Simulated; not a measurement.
**Density-of-states calculation, with input and output: ThCu2P2 (part 2 of 2)**

The same run, continued: ThCu2P2 (P-3m1, 5 atoms in the cell); DFT PBE+U by linear response, scalar-relativistic, plane waves, PAW, no spin polarisation; cutoff 420 eV, 8×8×4 k-mesh, Gaussian smearing of 0.05 eV. The structure derives from an entry of the Crystallography Open Database. It belongs to a series of runs on one base structure; here: U by linear-response.

Geometry of the input (Å; fractional positions):
```
4.0212  0.0000  0.0000
-2.0106  3.4825  0.0000
0.0000  0.0000  6.4909
Th 0.0000  0.0000  0.0000
Cu 0.3333  0.6667  0.6386
Cu 0.6667  0.3333  0.3614
P  0.3333  0.6667  0.2679
P  0.6667  0.3333  0.7321
```

**Output, continued**
```
SCF iter   1: F=—  HF=-28013.222820 eV  |F-HF|=—  |Δ(HF+E_count)|=         —  Δρ=6.36e-1  dr2=4.44e2  ethr=3.10e-3  ⟨swp⟩=6.8  Hψ=5323  notcnv=0
preconditioner: auto → Kerker (q_TF=auto, 2.546 Å⁻¹)  [metal: Δε(μ)=0.009 eV  Ē_g=6.718 eV  σ=0.050 eV  W_gap=0.11  n_scr=22 (ndim 8)  ℏωp=25.2 eV  f_vac=0.000  D(μ)=12.89/eV (n_scr^D=196)]
SCF iter   2: F=—  HF=-28063.157035 eV  |F-HF|=—  |Δ(HF+E_count)|=    4.99e1  Δρ=5.12e-1  dr2=1.30e2  ethr=3.10e-3  ⟨swp⟩=7.1  Hψ=5877  notcnv=0  defer=7
preconditioner: auto → Resta (q_TF=auto, 2.546 Å⁻¹)  ε∞=3.9  [insulator: Δε(μ)=0.669 eV  Ē_g=14.941 eV  σ=0.050 eV  W_gap=1.00  n_scr=22 (ndim 8)  ℏωp=25.2 eV  f_vac=0.000  D(μ)=0.00/eV (n_scr^D=0)  ε∞_Penn≈3.9]
SCF iter   3: F=—  HF=-28005.864567 eV  |F-HF|=—  |Δ(HF+E_count)|=    5.73e1  Δρ=2.26e-1  dr2=3.68e1  ethr=3.10e-3  ⟨swp⟩=4.1  Hψ=4581  notcnv=0  defer=49
SCF iter   4: F=—  HF=-28000.146929 eV  |F-HF|=—  |Δ(HF+E_count)|=    5.72e0  Δρ=9.71e-2  dr2=9.86e0  ethr=3.10e-3  ⟨swp⟩=4.1  Hψ=3218  notcnv=0  defer=52
SCF iter   5: F=—  HF=-27998.982443 eV  |F-HF|=—  |Δ(HF+E_count)|=    1.16e0  Δρ=4.94e-2  dr2=1.72e0  ethr=3.10e-3  ⟨swp⟩=4.3  Hψ=2742  notcnv=0  defer=60
SCF iter   6: F=—  HF=-27998.689527 eV  |F-HF|=—  |Δ(HF+E_count)|=   2.93e-1  Δρ=4.29e-3  dr2=1.38e-2  ethr=2.87e-3  ⟨swp⟩=2.9  Hψ=1953  notcnv=0  defer=60
SCF iter   7: F=—  HF=-27998.691695 eV  |F-HF|=—  |Δ(HF+E_count)|=   2.17e-3  Δρ=2.72e-3  dr2=6.18e-3  ethr=2.30e-5  ⟨swp⟩=2.4  Hψ=2198  notcnv=0  defer=59
SCF iter   8: F=—  HF=-27998.690724 eV  |F-HF|=—  |Δ(HF+E_count)|=   9.71e-4  Δρ=1.36e-3  dr2=1.91e-3  ethr=1.03e-5  ⟨swp⟩=2.6  Hψ=2150  notcnv=0  defer=59
SCF iter   9: F=—  HF=-27998.690460 eV  |F-HF|=—  |Δ(HF+E_count)|=   2.65e-4  Δρ=3.45e-4  dr2=7.43e-5  ethr=3.19e-6  ⟨swp⟩=2.1  Hψ=1685  notcnv=0  defer=59
SCF iter  10: F=—  HF=-27998.690452 eV  |F-HF|=—  |Δ(HF+E_count)|=   7.20e-6  Δρ=1.26e-4  dr2=1.72e-5  ethr=1.24e-7  ⟨swp⟩=2.0  Hψ=1800  notcnv=0  defer=59
SCF iter  11: F=—  HF=-27998.690452 eV  |F-HF|=—  |Δ(HF+E_count)|=   8.62e-7  Δρ=6.08e-5  dr2=3.21e-6  ethr=2.86e-8  ⟨swp⟩=2.1  Hψ=1477  notcnv=0  defer=59
SCF iter  12: F=-27998.690451 eV  HF=-27998.690451 eV  |F-HF|=7.47e-8  |Δ(HF+E_count)|=   2.23e-7  Δρ=7.17e-6  dr2=9.70e-8  ethr=1.67e-10  ⟨swp⟩=18.3  Hψ=11616  notcnv=0
SCF 2 converged in 12 iterations: F = -27998.690451 eV  dr2 = 9.70e-8
SCF converged after 12 iterations
Free energy (F): -27998.690451 eV
Harris-Foulkes:  -27998.690451 eV  (|F-HF|=7.47e-8)
Internal energy: -27998.690150 eV  (E = F + TS)
E sigma→0 (E₀):  -27998.690301 eV
Entropy (-TS):   -0.000301 eV (-0.060 meV/atom)
Fermi energy:    13.128301 eV
--- Per-component energies (eV) ---
  E_band       = -835.085723
  E_kinetic    = 967.480107
  E_local      = -11742.132140  (includes V_loc(G=0)·N_el)
  E_nonlocal   = 1005.863015
  E_hartree    = 5216.982461
  E_xc         = -693.240960
  E_vxc        = -533.123745  (∫ρ·V_xc dr)
  E_hubbard    = 0.551165  (on-site DFT+U / exact-exchange correction)
  E_vhub       = 0.526887  (the Hubbard potential's part of the band-sum identity)
  E_paw        = -16513.870318  (= ΣΔE_a)
  E_vpaw       = -967.630582  (= ΣTr[D̂ρ^β])
  E_aug_tail   = 0.000518  (compensation charges beyond the density's cutoff)
  E_ewald      = -6240.323998
  E_smearing   = -0.000301  (= −TS)
  E_closure    = 0.000000  (closes the sum)
  Σ components = -27998.690451   (vs F -27998.690451, Δ=0.00e0)
--- Forces (eV/Å), atoms counted from 1 ---
  atom   1  Th     0.00000000    -0.00000000     0.00000000
  atom   2  Cu     0.00000000    -0.00000000    -0.00820416
  atom   3  Cu     0.00000000     0.00000000     0.00820416
  atom   4  P     -0.00000000    -0.00000000     0.18969161
  atom   5  P     -0.00000000     0.00000000    -0.18969161
  max |Σ_I F_I| component: 5.55e-17 eV/Å
--- Stress (GPa, compression-positive) ---
        0.961741       0.000000      -0.000000
        0.000000       0.961741      -0.000000
       -0.000000      -0.000000       1.132730
  P = ⅓ Tr σ = 1.0187 GPa (10.187 kbar)
--- Band table (eV; the first three rows and the last of 35) ---
  k-point 0: bands = ["-99.7025", "-99.7016", "-57.1196", "-57.1146", "-57.0590", "-57.0590", "-57.0549", "-57.0549", "-26.7072", "-5.0386", "-4.3441", "-4.3441", "1.1177", "3.2874", "7.4035", "8.7941", "8.7941", "8.9273", "8.9273", "9.3609", "9.7529", "9.7529", "10.1453", "10.3912", "10.3912", "11.7838", "11.7838", "12.6762", "13.2688", "13.2688", "14.0382", "14.5929", "14.5929", "14.9243", "15.5040", "15.9376"]
  k-point 1: bands = ["-99.7025", "-99.7017", "-57.1196", "-57.1147", "-57.0589", "-57.0589", "-57.0550", "-57.0550", "-26.7072", "-5.0489", "-4.3440", "-4.3440", "1.3750", "2.8768", "7.6914", "8.6962", "8.6962", "9.0323", "9.0323", "9.3753", "9.8224", "9.8224", "10.1363", "10.3249", "10.3249", "11.8475", "11.8475", "12.1649", "12.9754", "12.9754", "14.3058", "14.6378", "14.6378", "14.6741", "15.9163", "15.9163"]
  k-point 2: bands = ["-99.7025", "-99.7018", "-57.1195", "-57.1147", "-57.0589", "-57.0589", "-57.0550", "-57.0550", "-26.7072", "-5.0592", "-4.3440", "-4.3440", "1.9815", "2.1361", "7.9935", "8.6389", "8.6389", "9.0999", "9.0999", "9.3332", "9.9017", "9.9017", "10.1770", "10.2473", "10.2473", "11.7571", "11.9417", "11.9417", "12.6989", "12.6989", "14.4276", "14.5268", "14.6189", "14.6189", "15.9600", "15.9600"]
  k-point 34: bands = ["-99.7021", "-99.7018", "-57.1176", "-57.1169", "-57.0596", "-57.0573", "-57.0565", "-57.0545", "-26.6648", "-5.0873", "-4.8407", "-4.7267", "2.5699", "3.0087", "7.7880", "8.1272", "8.7790", "9.1056", "9.1253", "9.5896", "9.7689", "9.8923", "10.0888", "10.0974", "10.1745", "10.5004", "10.5431", "11.2626", "11.7066", "11.9022", "14.0286", "14.7589", "15.1594", "15.6160", "15.9934", "16.0049"]
Occupation matrices written to [file]
--- Löwdin populations: 5 sites ---
  site symbol       q [e]
     0     Th     11.9144
     1     Cu     18.3357
     2     Cu     18.3357
     3      P      5.5231
     4      P      5.5231
  spilling = 0.006134 (of n_electrons = 60.000000)
--- Occupation matrices: 1 shell (run DFT+U table (all-electron-ortho-atomic); ε = 1.45e-3) ---
  Th0 f_5F: site group D3d (-3m)
  Th0 f_5F -      Tr n = 0.2467  λ = 0.013 0.021 0.028 0.028 0.050 0.054 0.054  [z3 0.64 A2u(1.00) | x(x2-3y2) 1.00 A1u(1.00) | 2× xz2 0.50 Eu(1.00) | y(3x2-y2) 0.64 A2u(1.00) | 2× z(x2-y2) 0.50 Eu(1.00)]
  Tr n, λ and their labels are of the run-group-symmetrised matrices; stabiliser: 24 of 24 elements of G0×{1,Θ} (closed), max defect 3.2e-16 at τ = 3.1e-4
```

**File populations.tsv**
```
# site	symbol	l	j	q
# orbitals = lowdin
# n_electrons = 60.000000
# spilling = 0.006134
# projection_atom_Th: [Xe 4f14 5d10] 5f0 6s2 6p6 6d2 7s2
# projection_atom_Cu: [Ne] 3s2 3p6 3d10 4s1
# projection_atom_P: [Ne] 3s2 3p3
0	Th	0_6S	-	1.942177
0	Th	0_7S	-	0.517204
0	Th	1_6P	-	5.966759
0	Th	2_6D	-	2.988505
0	Th	3_5F	-	0.499707
1	Cu	0_3S	-	1.994686
1	Cu	0_4S	-	0.634357
1	Cu	1_3P	-	5.998197
1	Cu	2_3D	-	9.708441
2	Cu	0_3S	-	1.994686
2	Cu	0_4S	-	0.634357
2	Cu	1_3P	-	5.998197
2	Cu	2_3D	-	9.708441
3	P	0_3S	-	1.496150
3	P	1_3P	-	4.026986
4	P	0_3S	-	1.496150
4	P	1_3P	-	4.026986
```

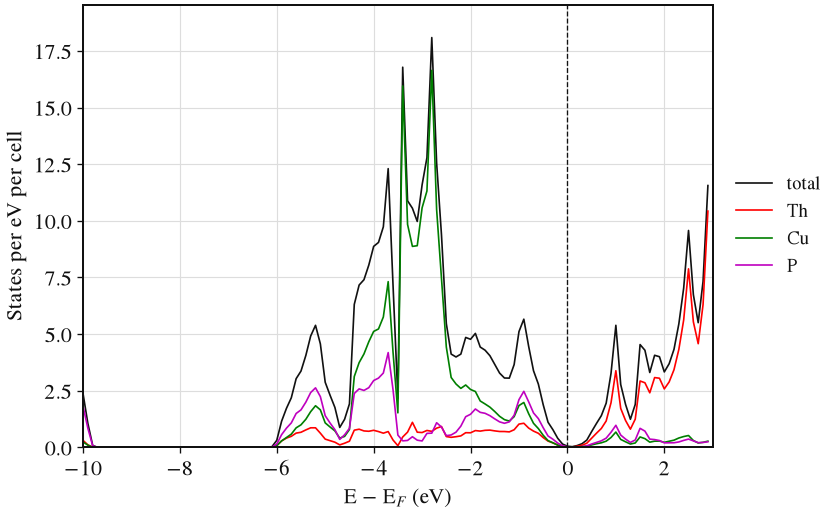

Density of states (projected on Löwdin-orthogonalised atomic shells), with energies from the Fermi level.

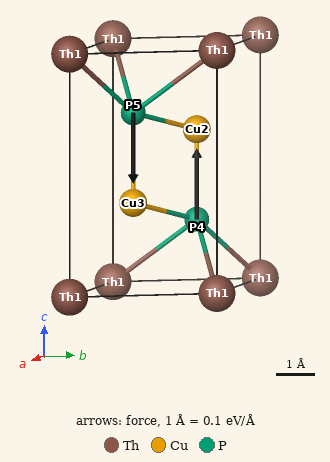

Forces on the atoms as black arrows (ball-and-stick view of the cell of the calculation, seen slightly off an axis; atoms are numbered from 1 in the order of the input); the smallest are left out. The largest act on P4, P5 (0.19 eV/Å). The geometry is not a stationary point of this energy.

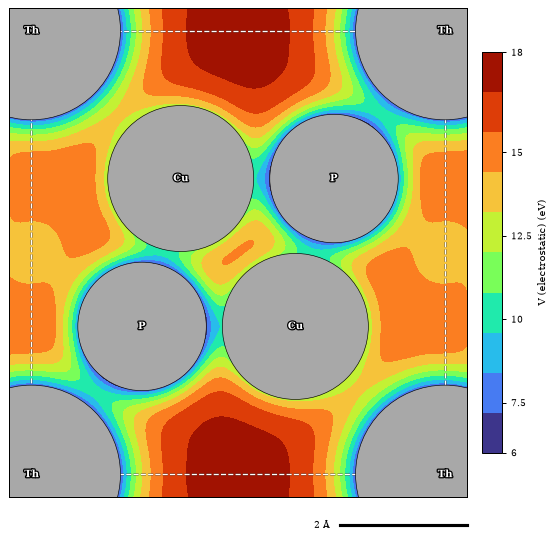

Electrostatic potential (local pseudopotential plus Hartree) felt by an electron on the (110) plane of the conventional cell. Grey discs, where drawn, cover atomic cores. The section cuts through Th, Cu and P sites. Outside the cores the potential energy rises away from the atoms and is highest about 2.5 Å from the nearest atoms; outside the discs it spans about 11 eV, and its zero is arbitrary. The plotted fields are those of the smooth pseudo-waves, so they aren't physical inside the PAW spheres.

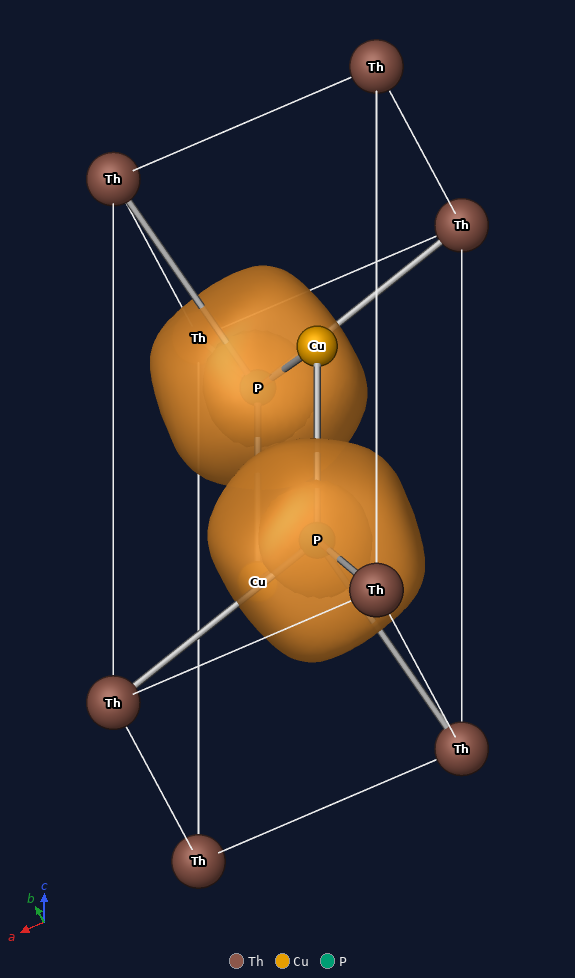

Isosurface of the electron localisation function at 0.65 (orange), seen at an oblique angle. Core shells and regions of very low density are left out. Sticks mark near contacts. The outline is the cell set on symmetry axes. Values along some short contacts: Cu–P (2.40 Å): the ELF is about 0.45 at the midpoint. Th–P (2.90 Å): the ELF peaks at about 0.80 in the valence shell of P, 0.9 Å from its nucleus, and drops to about 0.25 between the two atoms (no shared pair; the contact is polar).

The run behind this (5 atoms in its input) needed 33 s of wall time on 8 threads of Arm Neoverse V1, with a peak memory of 0.99 GiB. Launch command: `dft run input.yaml --threads 8 --pin off --max-ram 12288MiB --backend cpu --events-out ev --progress --plain --runs-dir out`. The host was shared, and the program was a development build.
